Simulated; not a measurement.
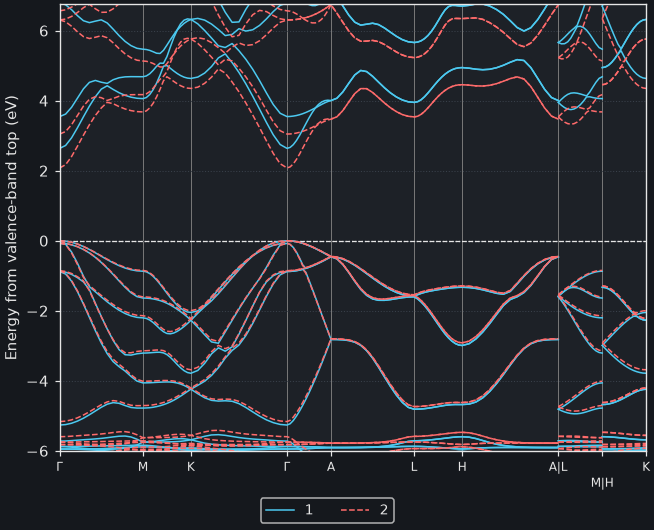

Band structures of ZnS, space group P6_3mc (No. 186), 4 atoms in the cell, by two methods on the same cell. Each is counted from its own valence-band top.

> Which curve is which? The methods: r2SCAN, PBE.

1 is r2SCAN; 2 is PBE. r2SCAN gives a gap of 2.64 eV along the path and PBE gives a gap of 2.08 eV along the path.

Settings. r2SCAN: DFT r2SCAN, scalar-relativistic, plane waves, PAW, no spin polarisation, 12×12×6 k mesh, 500 eV cutoff, Gaussian smearing of 0.02 eV. PBE: DFT PBE, scalar-relativistic, plane waves, PAW, no spin polarisation, 12×12×6 k mesh, 420 eV cutoff, Gaussian smearing of 0.02 eV.

Wall-clock times with 4 atoms in the input: PBE single point, 90 s; r2SCAN single point, 2.4 min. They ran on one thread of Arm Neoverse V2. This isn't a like-for-like benchmark. The hosts were shared, and the program was a development build.
